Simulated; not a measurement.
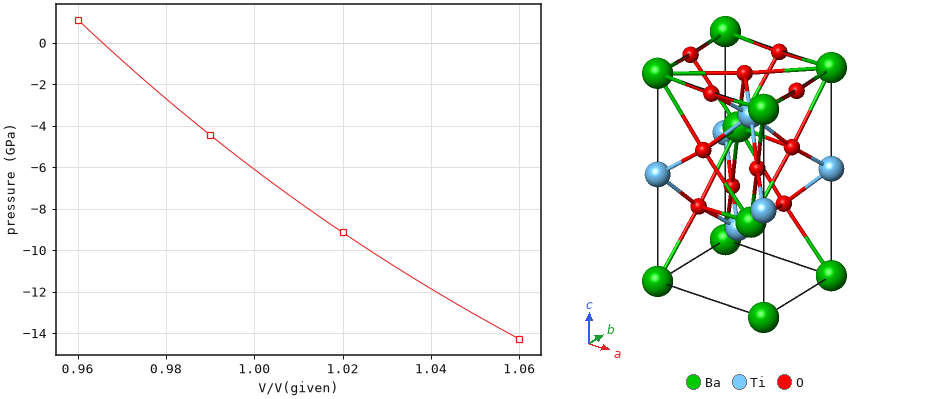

The plot gives the computed pressure against V/V(given) for BaTiO₃, space group R3m (No. 160). The conventional cell is drawn beside the plot.

Cell as given: a = 4.004 Å, b = 4.004 Å, c = 4.004 Å, α = 89.85°, β = 89.85°, γ = 89.85°; 5 atoms.

Computed with an electronic-structure code: periodic Kohn-Sham DFT of a crystal at fixed atoms, scaled to the stated factor times the given cell; pressure positive in compression. Level: LDA.

| setting | value |
| --- | --- |
| method | frozen-core PAW |
| relativity | scalar |
| k mesh | 9×9×9 |
| occupations | Fermi–Dirac |
| smearing width | 0.05 eV |
| wave cutoff | 420 eV |
| PAW set | soft_2 |

V(given) is 12.84 Å³/atom.

What does the pressure do across the range?

Answer. It falls from 1.1 GPa at V/V(given) 0.96 to −14.3 GPa at 1.06, and changes sign near 0.97.

Note: PAW files made with PBE; field gradient without spin-orbit coupling on heavy atoms; no spin-orbit coupling on heavy atoms; shape and atomic fractions are frozen while scaling, which makes layered, chain and framework solids too stiff.

The computed values:

| V/V(given) | pressure (GPa) |
| --- | --- |
| 0.96 | 1.1 |
| 0.99 | −4.4 |
| 1.02 | −9.1 |
| 1.06 | −14.3 |

Run times: 4 timed runs behind this (inputs of 5 atoms) needed 7.6 to 8.4 s of wall time each, on 2 threads of Arm Neoverse V2. Launch command: `dft run input.yaml --threads 2 --pin off --max-ram 8192MiB --backend cpu --events-out ev --progress --plain --runs-dir out`. The hosts were shared, so the times are rough. The program was a development build.
